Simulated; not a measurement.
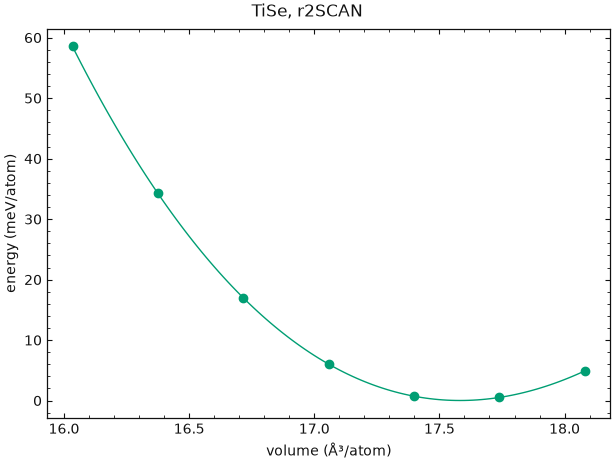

The picture above shows the energy against volume for TiSe, space group P6_3/mmc (No. 194).

The given structure:
```
Se Ti
1.0
     3.55900    0.00000    0.00000
    -1.77950    3.08218    0.00000
     0.00000    0.00000    6.22000
Se Ti
2 2
Direct
  0.66667 0.33333 0.75000
  0.33333 0.66667 0.25000
  0.00000 0.00000 0.50000
  0.00000 0.00000 0.00000
```

Computed with an electronic-structure code: plane-wave DFT, no spin polarisation; energies at scaled volumes of the given cell, shape and fractions fixed, counted from the fit's minimum, third-order Birch-Murnaghan fit. Level: r2SCAN.

k mesh 9×9×5; occupations Fermi–Dirac; smearing width 0.05 eV; potentials built-in PAW; wave cutoff 500 eV; density cutoff 2000 eV.

This calculation gives: equilibrium volume 17.58 Å³/atom and bulk modulus 116 GPa.

Now the level changes from r2SCAN to LDA. The second calculation uses wave cutoff 420.0 eV. Predict the effect.

The equilibrium volume falls from 17.58 to 16.52 Å³/atom (−6.0 %) and the bulk modulus rises from 116 to 132 GPa (+14 %).

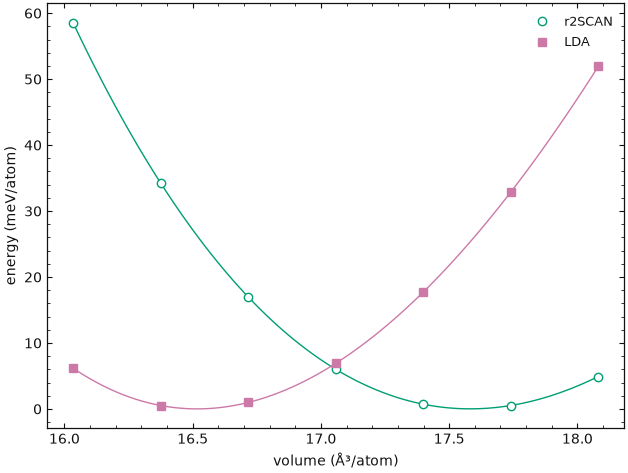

The two results together.

For both, limits of the calculation: shape and atomic fractions are frozen while scaling, which makes layered, chain and framework solids too stiff.

V0 and the bulk modulus come from third-order Birch–Murnaghan fits.

Wall-clock times with 4 atoms in the input: LDA single point (7 runs), 1.1 to 1.6 s each; r2SCAN single point (7 runs), 2.7 to 3.3 s each; LDA equation of state, 9 s; r2SCAN equation of state, 21 s. They ran on 2 threads of Intel Xeon 6975P-C (Granite Rapids). This isn't a like-for-like benchmark. The hosts were shared, so the times are rough. The program was a development build.
